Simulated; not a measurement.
System: TiSe₂, space group P-3m1 (No. 164).

The given structure:
```xyz
3
Lattice="3.5360 0.0000 0.0000 -1.7680 3.0623 0.0000 0.0000 0.0000 6.0040" Properties=species:S:1:pos:R:3 pbc="T T T"
Ti    0.0000    0.0000    0.0000
Se    0.0000    2.0415    1.5322
Se    1.7680    1.0208    4.4718
```

Method: periodic Kohn-Sham DFT of a crystal at fixed atoms, scaled to the stated factor times the given cell; pressure positive in compression, energy less spherical unpolarised free atoms. Level: PBEsol.

```json
{"setting": "method", "value": "all-electron LAPW"}
{"setting": "relativity", "value": "scalar"}
{"setting": "k mesh", "value": "12×12×6"}
{"setting": "occupations", "value": "Fermi–Dirac"}
{"setting": "smearing width", "value": "0.03 eV"}
{"setting": "basis error target", "value": "1 (meV/atom)"}
{"setting": "nucleus", "value": "Gaussian"}
```

V(given) is 21.67 Å³/atom.

Describe the result: the energy less free atoms and pressure against V/V(given). The V/V(given) takes the values 0.96, 0.99, 1.02, 1.06.

The energy less free atoms rises from −6.1100 eV/atom at V/V(given) 0.96 to −6.0710 eV/atom at 1.06. The pressure falls from 1.206 GPa at V/V(given) 0.96 to −6.310 GPa at 1.06, and changes sign near 0.97.

```tsv
V/V(given)	energy less free atoms (eV/atom)	pressure (GPa)
0.96	-6.1100	1.206
0.99	-6.1093	-1.477
1.02	-6.0985	-3.769
1.06	-6.0710	-6.310
```

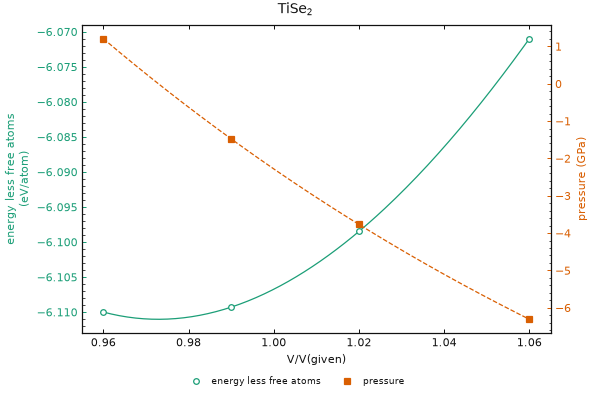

Caveats: the atomic fractions, and in a volume scan the shape, are frozen while scaling, which makes layered, chain and framework solids too stiff.

Timing: 4 timed runs behind this (inputs of 3 atoms) needed 64 to 68 s of wall time each, on one thread of Arm Neoverse V1. Launch command: `dft run input.yaml --threads 1 --pin off --max-ram 6144MiB --backend cpu --events-out ev --progress --plain --runs-dir out`. The hosts were shared, and the program was a development build.
